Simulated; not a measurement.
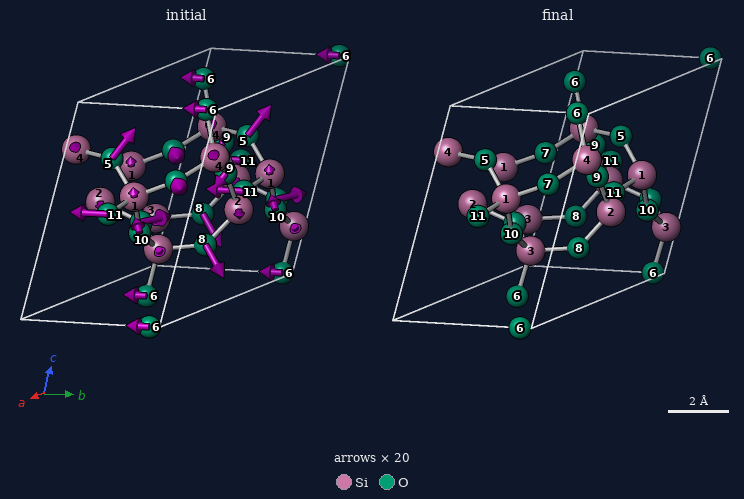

The structure of crystalline SiO2 (set up in C2) before (left) and after (right) a relaxation, at one scale. The purple arrows give the displacements (the part carried along by the change of the cell is left out), magnified 20 times.

The picture is a ball-and-stick view of the conventional cell (2 times the calculation's cell), seen slightly off an axis. Lengths and directions refer to the drawn axes.

Case: biaxial strain in the a-b plane of -3.0 %; c and atoms relaxed.

The calculation used DFT r2SCAN, scalar-relativistic, plane waves, PAW. Settings: plane-wave cutoff 500 eV; k-point mesh 6 × 6 × 6; occupations gaussian; smearing width 0.02 eV; no spin polarisation; cell relaxed at fixed a, b, gamma; force threshold 0.008 eV/Å; at most 40 steps.

> Summarise the run.

The run was cut off at its time limit before it had confirmed the relaxation, so the last structure need not be the relaxed one. After 4 geometry steps the energy has fallen by 8.1 meV per atom. Largest force component: 1.2 eV/Å at the start, 0.0016 eV/Å at the end. Pressure: 2.91 GPa at the start and 1.65 GPa at the end. The largest move relative to the cell is that of an O atom, 0.070 Å along −b. Largest moves by element: O 0.070 Å, Si 0.021 Å. The drawn cell changes as follows: a unchanged at 12.640 Å, b unchanged at 4.951 Å, c 8.527 → 8.472 Å (−0.6 %), β 129.6° → 130.3°; the volume changes by −1.6 %. Some distances before and after: O–Si 1.627 → 1.603 Å, O–Si 1.587 → 1.610 Å, O–Si 1.576 → 1.594 Å. Among the angles between lasting bonds that change: Si–O–Si 152.0° → 147.1°, Si–O–Si 139.7° → 135.5°, Si–O–Si 154.5° → 150.8°. The space group stays C2 (No. 5). Cost: 5 min on 2 threads of Arm Neoverse V2 (shared host), peak memory 1.2 GiB.
